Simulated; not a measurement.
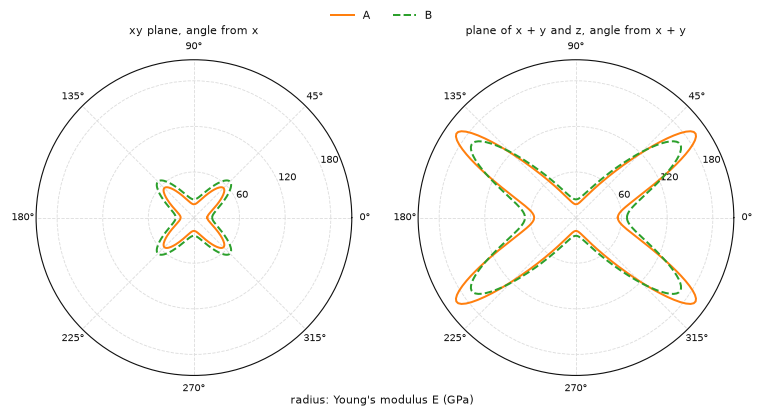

The figure compares two calculations of the directional Young's modulus. The first is for Ti, space group Fm-3m (No. 225).

The given structure:
```xyz
1
Lattice="0.0000 2.0040 2.0040 2.0040 0.0000 2.0040 2.0040 2.0040 0.0000" Properties=species:S:1:pos:R:3 pbc="T T T"
Ti    0.0000    0.0000    0.0000
```

Calculation: elastic stress-strain coefficients at zero temperature from small strains of the given cell, Voigt order xx yy zz yz xz xy, Cartesian axes of the cell vectors; plane waves with PAW datasets, Γ-centred k mesh. Level: PBEsol, no spin polarisation.

wave cutoff 420 eV; k mesh 20×20×20; occupations Fermi–Dirac; smearing width 0.15 eV; ions relaxed; strain amplitude 0.005.

In the second, the cell is compressed by 10.5 % in volume, to 14.41 Å³/atom.

**Which of A and B is the second calculation, and what did the change do?**

A. The bulk modulus rises from 129.3 to 180.6 GPa (+40 %), the shear modulus hardly changes (29.8 and 29.6 GPa), the least Young's modulus over all directions falls from 23.9 to 17.5 GPa (−27 %) and the largest rises from 167.7 to 192.3 GPa (+15 %). The shift of the bulk modulus amounts to a pressure derivative K′ = −d ln K/d ln V of 3.03.

For both, limits of the calculation: metal sensitive to the k mesh.

Cost: of two timed runs behind this (PBEsol elastic-constant), the shorter needed 1.8 min of wall time and the longer 2.2 min, on one thread of AMD EPYC 7R43 (Zen 3). Launch command: `dft run input.yaml --threads 1 --pin off --max-ram 3072MiB --backend cpu --events-out ev --progress --plain --runs-dir out`. The hosts were shared, and the program was a development build.
